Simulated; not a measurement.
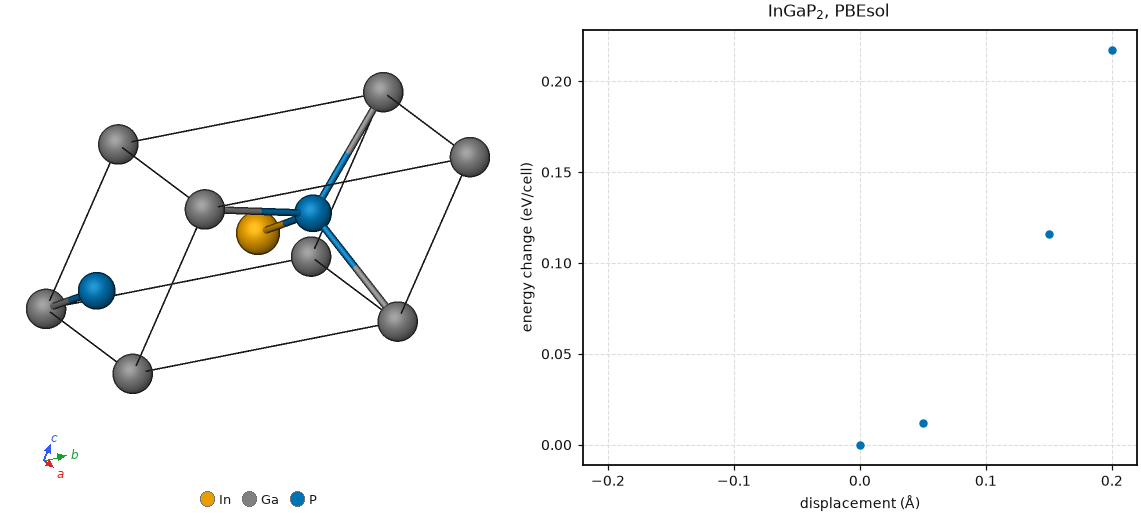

Plotted: energy change against displacement for InGaP₂, space group R3m (No. 160). The cell is drawn beside the plot.

Starting cell:
```
CELL_PARAMETERS angstrom
2.02737 1.17050 6.63434
-2.02737 1.17050 6.63434
0.00000 -2.34101 6.63434
ATOMIC_POSITIONS crystal
In 0.50025 0.50025 0.50025
Ga 0.00022 0.00022 0.00022
P 0.11958 0.11958 0.11958
P 0.62996 0.62996 0.62996
```

How it was computed, with an electronic-structure code: all atoms of one element of a crystal moved along a line, all else fixed, by plane-wave density functional theory with PAW datasets, free energies less that of the undisturbed cell; scalar-relativistic. Level: PBEsol, no spin polarisation.

wave cutoff 420 eV; k mesh 12×12×12; occupations Gaussian; smearing width 0.05 eV; k shift (0, 0, 0) (mesh steps); start as given; moved element In; direction (0, −0.9277, −0.3734) (Cartesian unit vector).

The points at displacement −0.20 Å and −0.10 Å are left out of the plot. What values does the calculation give there?

```json
{"displacement (Å)": "-0.20", "energy change (eV/cell)": "0.1316"}
{"displacement (Å)": "-0.10", "energy change (eV/cell)": "0.0363"}
```

Limits of the calculation: reference crystal is not relaxed.

Time and hardware: 6 of the runs behind this (PBEsol single point; inputs of 4 atoms) took 10 s to 2 min of wall time each (median 94 s), on 1 to 2 threads of Intel Xeon 6975P-C (Granite Rapids) or Intel Xeon Platinum 8259CL (Skylake/Cascade Lake). The hosts were shared, so the times are rough. The program was a development build.
